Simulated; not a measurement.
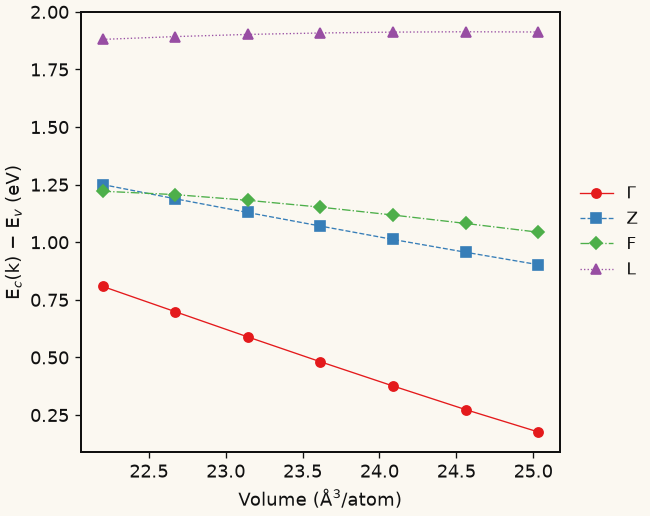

Lowest conduction level at each named k point, counted from the valence-band top at Γ. In reduced coordinates of the cell that was run, Z is (0.5, 0.5, 0.5), F is (0.5, 0.5, 0) and L is (0.5, 0, 0).

System: InGaP$_{2}$, space group R3m (No. 160), 4 atoms in the primitive cell. The cell is scaled at fixed shape and fractional positions. At 23.62 Å³/atom, a = 4.055 Å, c = 19.903 Å (hexagonal axes). PBEsol, all-electron LAPW, no spin polarisation, no spin-orbit coupling, 8×8×8 k mesh.

### How does each level move from 22.20 Å³/atom to 25.03 Å³/atom?

Γ falls by 0.63 eV, Z falls by 0.35 eV, F falls by 0.18 eV and L rises by 0.03 eV.

### What are the deformation potentials dE/d ln V?

Straight lines against ln V have slopes of −5.3 eV at Γ, −2.9 eV at Z, −1.5 eV at F and +0.3 eV at L.

### Which of these conduction levels is lowest, and does that change?

The lowest is the one at Γ, over the whole range, so among these points the gap stays direct.

The values:
```csv
volume,Γ (eV),Z (eV),F (eV),L (eV),pressure (GPa)
22.20 Å³/atom,0.81,1.25,1.22,1.88,1.9
22.67 Å³/atom,0.70,1.19,1.21,1.89,0.2
23.14 Å³/atom,0.59,1.13,1.18,1.90,−1.3
23.62 Å³/atom,0.48,1.07,1.15,1.91,−2.6
24.09 Å³/atom,0.38,1.01,1.12,1.91,−3.8
24.56 Å³/atom,0.27,0.96,1.08,1.91,−4.8
25.03 Å³/atom,0.18,0.90,1.04,1.91,−5.7
```

Spin-orbit coupling is left out, which matters for In. LDA, GGA and most meta-GGA functionals understate gaps. The cell comes from a database of computed structures, and whether it is the stable form of this composition wasn't checked.

Wall-clock times with 4 atoms in the input: PBEsol band structure, 50 s; PBEsol single point (6 runs), 47 to 58 s each. They ran on 2 threads of Intel Xeon at 2.7 GHz. Launch command: `dft run input.yaml --threads 2 --pin off --max-ram 6144MiB --backend cpu --events-out ev --progress --plain --runs-dir out`. The times give a sense of scale, and aren't a controlled comparison. The hosts were shared with other jobs. The program was a development build.
